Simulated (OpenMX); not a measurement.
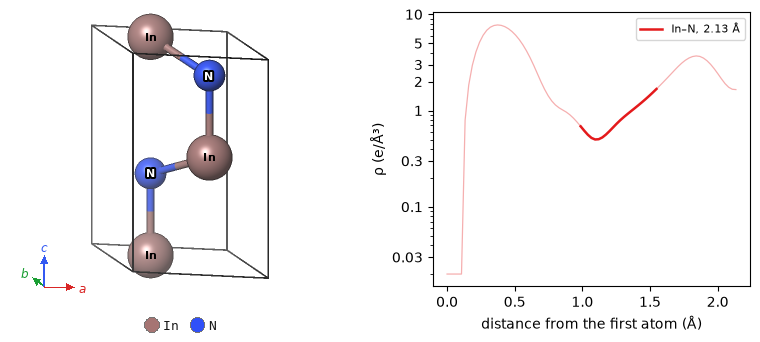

The picture shows: InN. Valence pseudo-density along straight lines between neighbouring atoms. Thin, pale parts lie inside the atomic spheres. The structure is drawn too.

Space group P6₃mc; computed pressure about 2 GPa in this cell; spin-polarised.

The calculation used OpenMX Kohn-Sham DFT of a periodic cell, LDA-PW92, OpenMX 2013 PBE set in OpenMX.

Core electrons are replaced by pseudopotentials, and the valence fields are smoothed inside the atomic spheres.

What can be read from the curves?

In–N (2.13 Å): ρ at the midpoint is about 0.52 e/Å³.

The LDA-PW92 single point behind this (4 atoms in its input) took 4 min (wall time) on one thread of Arm Neoverse V2. Launch command: `openmx InN.dat -nt 1 > InN.std`. The host was shared with other jobs, which can slow a run.
